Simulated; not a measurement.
**Single-point calculation of LiNbO₃ (part 1 of 2)**

- system: LiNbO₃ (40 atoms in the cell)
- method: DFT PBE, scalar-relativistic, plane waves, PAW, no spin polarisation

The structure derives from an entry of the Crystallography Open Database. Figures and captions count atoms from 1; the log counts them from 0 in places.

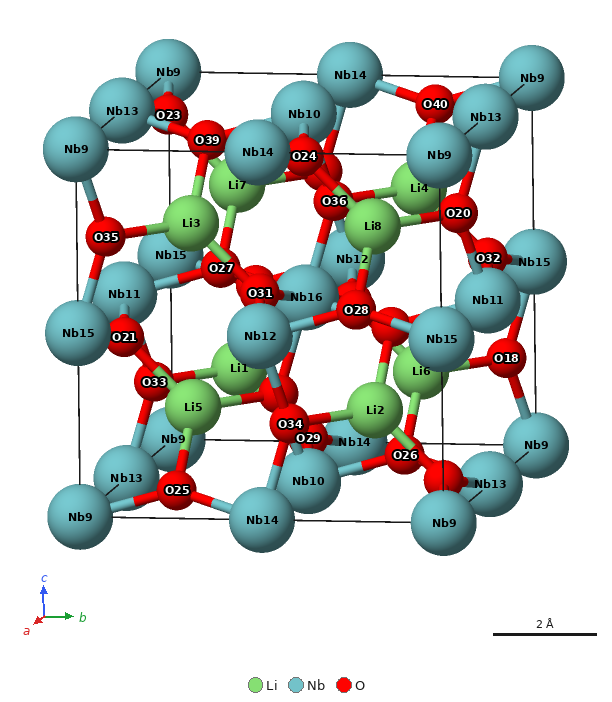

**Figure 1.** The structure (ball-and-stick view of the cell of the calculation, seen slightly off an axis; atoms are numbered from 1 in the order of the input). An atom can appear more than once, as a periodic image.

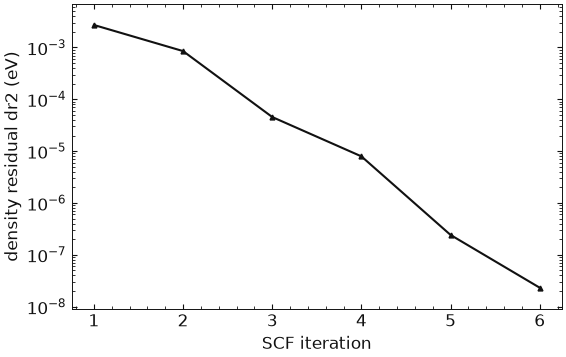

**Figure 2.** Convergence of the self-consistent field: density residual dr2 against the SCF iteration. The residual falls at every step.

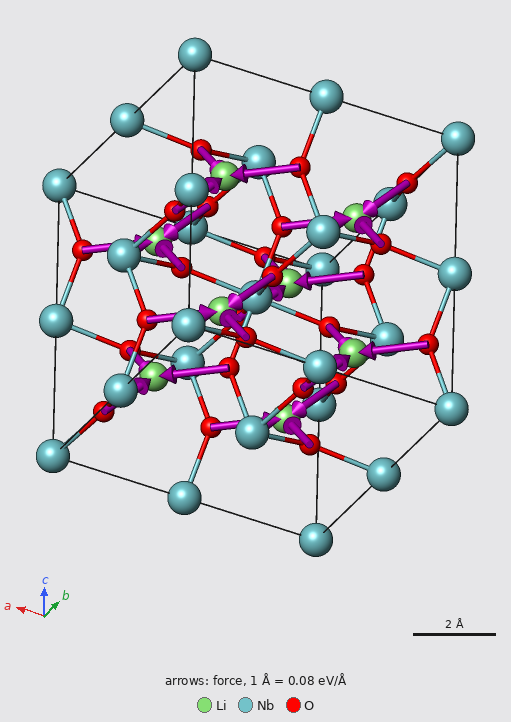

**Figure 3.** Forces on the atoms as pink arrows (ball-and-stick view of the cell of the calculation, seen at an oblique angle). The largest act on all 24 O atoms (0.15 eV/Å). Atoms are counted from 1 in the order of the input and aren't labelled in the picture. The geometry is not a stationary point of this energy.

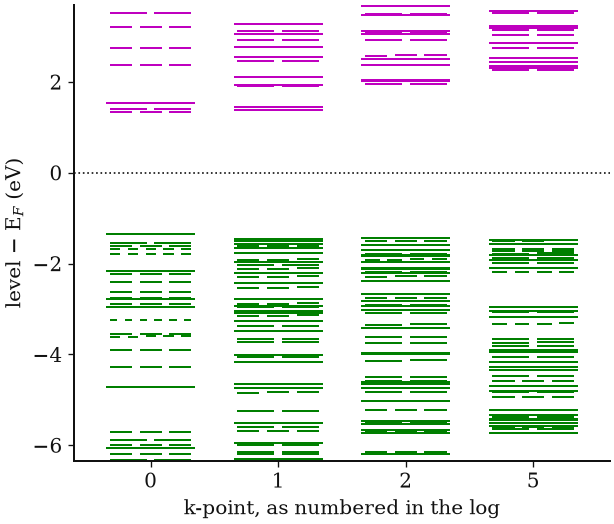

**Figure 4.** Kohn–Sham levels near the Fermi level (dotted) at the few k-points that the log prints; levels within 0.02 eV of each other stand side by side. Among these points the highest filled and lowest empty levels are 2.68 eV apart, which is the gap on the mesh.

These pictures come from the run below.

### Input file
```yaml
crystal:
  lattice:
    - [-5.1378, -2.96631, 4.499567]
    - [5.1378, -2.96631, 4.499567]
    - [0.0, 5.93262, 4.499567]
  atoms:
    - { symbol: Li, position: [0.25, 0.25, 0.25] }
    - { symbol: Li, position: [0.75, 0.75, 0.25] }
    - { symbol: Li, position: [0.75, 0.25, 0.75] }
    - { symbol: Li, position: [0.25, 0.75, 0.75] }
    - { symbol: Li, position: [0.75, 0.25, 0.25] }
    - { symbol: Li, position: [0.25, 0.75, 0.25] }
    - { symbol: Li, position: [0.25, 0.25, 0.75] }
    - { symbol: Li, position: [0.75, 0.75, 0.75] }
    - { symbol: Nb, position: [0.0, 0.0, 0.0] }
    - { symbol: Nb, position: [0.5, 0.5, 0.0] }
    - { symbol: Nb, position: [0.5, 0.0, 0.5] }
    - { symbol: Nb, position: [0.0, 0.5, 0.5] }
    - { symbol: Nb, position: [0.5, 0.0, 0.0] }
    - { symbol: Nb, position: [0.0, 0.5, 0.0] }
    - { symbol: Nb, position: [0.0, 0.0, 0.5] }
    - { symbol: Nb, position: [0.5, 0.5, 0.5] }
    - { symbol: O, position: [0.562825, 0.437175, 0.25] }
    - { symbol: O, position: [0.062825, 0.937175, 0.25] }
    - { symbol: O, position: [0.062825, 0.437175, 0.75] }
    - { symbol: O, position: [0.562825, 0.937175, 0.75] }
    - { symbol: O, position: [0.75, 0.062825, 0.437175] }
    - { symbol: O, position: [0.25, 0.562825, 0.437175] }
    - { symbol: O, position: [0.25, 0.062825, 0.937175] }
    - { symbol: O, position: [0.75, 0.562825, 0.937175] }
    - { symbol: O, position: [0.937175, 0.25, 0.062825] }
    - { symbol: O, position: [0.437175, 0.75, 0.062825] }
    - { symbol: O, position: [0.437175, 0.25, 0.562825] }
    - { symbol: O, position: [0.937175, 0.75, 0.562825] }
    - { symbol: O, position: [0.25, 0.437175, 0.062825] }
    - { symbol: O, position: [0.75, 0.937175, 0.062825] }
    - { symbol: O, position: [0.75, 0.437175, 0.562825] }
    - { symbol: O, position: [0.25, 0.937175, 0.562825] }
    - { symbol: O, position: [0.437175, 0.062825, 0.25] }
    - { symbol: O, position: [0.937175, 0.562825, 0.25] }
    - { symbol: O, position: [0.937175, 0.062825, 0.75] }
    - { symbol: O, position: [0.437175, 0.562825, 0.75] }
    - { symbol: O, position: [0.062825, 0.25, 0.437175] }
    - { symbol: O, position: [0.562825, 0.75, 0.437175] }
    - { symbol: O, position: [0.562825, 0.25, 0.937175] }
    - { symbol: O, position: [0.062825, 0.75, 0.937175] }
basis:
  ecutwfc: 420
  fft_grid_basis: typed
kpoints:
  mp_grid: { grid: [3, 3, 3] }
hamiltonian:
  xc: pbe
  pseudopotentials: { kind: paw }
scf:
  occupations: { method: gaussian, width: 0.05 }
output:
  forces: true
  stress: false
  eigenvalues: true
  bader: false
  write_density: true
  volumetric_format: npy
```

Launch command:
```bash
dft run input.yaml --threads 4 --pin off --max-ram 10240MiB --backend cpu --events-out ev --progress --plain --runs-dir out
```

### What the program printed
```
Engine: dft, x86_64-unknown-linux-gnu
Pseudopotentials: kind: paw
Pseudopotential: Li, paw, valence charge 3, recommended cutoff 420 eV (normal), Li.paw
Pseudopotential: Nb, paw, valence charge 13, recommended cutoff 420 eV (normal), Nb.paw
Pseudopotential: O, paw, valence charge 6, recommended cutoff 420 eV (normal), O.paw
Functional definition: PBE
  parameter kappa = 0.804
  parameter beta = 0.06672455060314922
  exchange = pbe_x(kappa = kappa, mu = beta*pi^2/3)
  correlation = pbe_c(beta = beta)
Crystal: 40 atoms, lattice volume = 411.449 Å³
Basis set: ecut = 420 eV, 8037 PW (Γ), exchange–correlation on 100×100×100 points (8 copies of the dense FFT grid, shifted against one another)
Bands: 176, of which v1, the nominal top of the filled ones, is band 136 counted from 1 (135 counted from 0)
Symmetry: 48 space group operations
Space group: R-3c (ITA 167), of the structure as read, at distance tolerance 7.4e-5 Å
k-points: 6 of 27
Non-local potential: Li, projectors of the file, l = 0: 3, l = 1: 2, l = 2: 1
Non-local potential: Nb, projectors of the file, l = 0: 3, l = 1: 2, l = 2: 2, l = 3: 1
Non-local potential: O, projectors of the file, l = 0: 2, l = 1: 2, l = 2: 1
PAW form: soft (Blöchl's): semilocal exchange-correlation on the pseudo side does not see the compensation charge
PAW one-centre angular grid: Li, 110 points (default); XC on 64 Gauss nodes
PAW one-centre angular grid: Nb, 590 points (default); XC on 64 Gauss nodes
PAW one-centre angular grid: O, 110 points (default); XC on 64 Gauss nodes
Initial density: superposition of atomic densities (neutral atoms: chi_scale 0, normalization atom), corrected by the library's trained network
Initial wavefunctions: pseudopotential atomic-orbital guess
Functional: x = pbe(κ = 0.804, μ = 0.2195149727645171), c = pbe(β = 0.06672455060314922)
SCF iter   1: F=—  HF=-51716.069713 eV  |F-HF|=—  |Δ(HF+E_count)|=         —  Δρ=1.46e-3  dr2=2.72e-3  ethr=1.77e-3  ⟨swp⟩=5.5  Hψ=4142  notcnv=0  defer=47
preconditioner: auto → Resta (q_TF=auto, 2.546 Å⁻¹)  ε∞=5.6  [insulator: Δε(μ)=2.685 eV  Ē_g=11.812 eV  σ=0.050 eV  W_gap=1.00  n_scr=110 (ndim 8)  ℏωp=25.4 eV  f_vac=0.006  D(μ)=0.00/eV (n_scr^D=0)  ε∞_Penn≈5.6]
SCF iter   2: F=—  HF=-51716.073618 eV  |F-HF|=—  |Δ(HF+E_count)|=   3.90e-3  Δρ=7.59e-4  dr2=8.52e-4  ethr=9.99e-7  ⟨swp⟩=2.0  Hψ=1898  notcnv=0  defer=81
SCF iter   3: F=—  HF=-51716.075450 eV  |F-HF|=—  |Δ(HF+E_count)|=   1.83e-3  Δρ=9.59e-5  dr2=4.55e-5  ethr=3.13e-7  ⟨swp⟩=2.0  Hψ=1436  notcnv=0  defer=7
automatic band count: iteration 3 solves 158 bands in place of 176: the levels show a gap, and the empty bands left out lie too high to hold charge; the band table lists the bands solved (type scf.n_extra_bands for more)
SCF iter   4: F=—  HF=-51716.074151 eV  |F-HF|=—  |Δ(HF+E_count)|=   1.30e-3  Δρ=3.80e-5  dr2=7.92e-6  ethr=1.67e-8  ⟨swp⟩=2.0  Hψ=1256  notcnv=0  defer=7
SCF iter   5: F=—  HF=-51716.074155 eV  |F-HF|=—  |Δ(HF+E_count)|=   4.49e-6  Δρ=9.01e-6  dr2=2.41e-7  ethr=2.91e-9  ⟨swp⟩=2.0  Hψ=1277  notcnv=0  defer=7
SCF iter   6: F=-51716.074155 eV  HF=-51716.074155 eV  |F-HF|=3.09e-8  |Δ(HF+E_count)|=   2.70e-7  Δρ=3.14e-6  dr2=2.31e-8  ethr=3.68e-11  ⟨swp⟩=7.7  Hψ=3490  notcnv=0
SCF 1 converged in 6 iterations: F = -51716.074155 eV  dr2 = 2.31e-8
  greatest PAW one-centre occupation: 1.000 electrons in one spin orbital (limit 2), on the Li atom at site 7 (counted from 0), in its partial waves of l = 0
SCF converged after 6 iterations
Free energy (F): -51716.074155 eV
Harris-Foulkes:  -51716.074155 eV  (|F-HF|=3.09e-8)
Internal energy: -51716.074155 eV  (E = F + TS)
E sigma→0 (E₀):  -51716.074155 eV
Fermi energy:    9.190924 eV
--- Per-component energies (eV) ---
  E_band       = -1970.399357
  E_kinetic    = 7574.632437
  E_local      = -16749.068155  (includes V_loc(G=0)·N_el)
  E_nonlocal   = 1796.603212
  E_hartree    = 5655.075832
  E_xc         = -3279.659530
  E_vxc        = -4097.335372  (∫ρ·V_xc dr)
  E_paw        = -28538.134529  (= ΣΔE_a)
  E_vpaw       = -1805.451036  (= ΣTr[D̂ρ^β])
  E_aug_tail   = 0.058548  (compensation charges beyond the density's cutoff)
  E_ewald      = -18175.581970
  E_smearing   = -0.000000  (= −TS)
  E_closure    = -0.000000  (closes the sum)
  Σ components = -51716.074155   (vs F -51716.074155, Δ=0.00e0)
--- Forces (eV/Å), atoms counted from 1 ---
  atom   1  Li     0.00000000     0.00000000     0.00000000
  atom   2  Li     0.00000000     0.00000000    -0.00000000
  atom   3  Li     0.00000000     0.00000000    -0.00000000
  atom   4  Li     0.00000000     0.00000000     0.00000000
  atom   5  Li    -0.00000000    -0.00000000     0.00000000
  atom   6  Li    -0.00000000    -0.00000000    -0.00000000
  atom   7  Li    -0.00000000    -0.00000000     0.00000000
  atom   8  Li    -0.00000000    -0.00000000     0.00000000
  atom   9  Nb    -0.00000000     0.00000000     0.00000000
  atom  10  Nb     0.00000000    -0.00000000     0.00000000
  atom  11  Nb    -0.00000000     0.00000000     0.00000000
  atom  12  Nb    -0.00000000    -0.00000000    -0.00000000
  atom  13  Nb     0.00000000    -0.00000000     0.00000000
  atom  14  Nb    -0.00000000    -0.00000000    -0.00000000
  atom  15  Nb     0.00000000     0.00000000    -0.00000000
  atom  16  Nb    -0.00000000     0.00000000    -0.00000000
  atom  17  O     -0.14530948    -0.00000000    -0.00000000
  atom  18  O     -0.14530948    -0.00000000     0.00000000
  atom  19  O     -0.14530948    -0.00000000    -0.00000000
  atom  20  O     -0.14530948     0.00000000    -0.00000000
  atom  21  O      0.07265474    -0.12584170    -0.00000000
  atom  22  O      0.07265474    -0.12584170     0.00000000
  atom  23  O      0.07265474    -0.12584170    -0.00000000
  atom  24  O      0.07265474    -0.12584170    -0.00000000
  atom  25  O      0.07265474     0.12584170    -0.00000000
  atom  26  O      0.07265474     0.12584170     0.00000000
  atom  27  O      0.07265474     0.12584170     0.00000000
  atom  28  O      0.07265474     0.12584170     0.00000000
  atom  29  O     -0.07265474     0.12584170     0.00000000
  atom  30  O     -0.07265474     0.12584170    -0.00000000
  atom  31  O     -0.07265474     0.12584170    -0.00000000
  atom  32  O     -0.07265474     0.12584170    -0.00000000
  atom  33  O      0.14530948     0.00000000     0.00000000
  atom  34  O      0.14530948     0.00000000    -0.00000000
  atom  35  O      0.14530948     0.00000000    -0.00000000
  atom  36  O      0.14530948    -0.00000000    -0.00000000
  atom  37  O     -0.07265474    -0.12584170    -0.00000000
  atom  38  O     -0.07265474    -0.12584170     0.00000000
  atom  39  O     -0.07265474    -0.12584170     0.00000000
  atom  40  O     -0.07265474    -0.12584170    -0.00000000
  max |Σ_I F_I| component: 8.33e-17 eV/Å
--- Band table (eV; the first three rows and the last of 6) ---
```

A run of the calculation behind this (40 atoms in its input) took 6.4 s of wall time on 4 threads of Arm Neoverse V2, with a peak memory of 1.8 GiB. The host was shared with other jobs. The program was a development build.
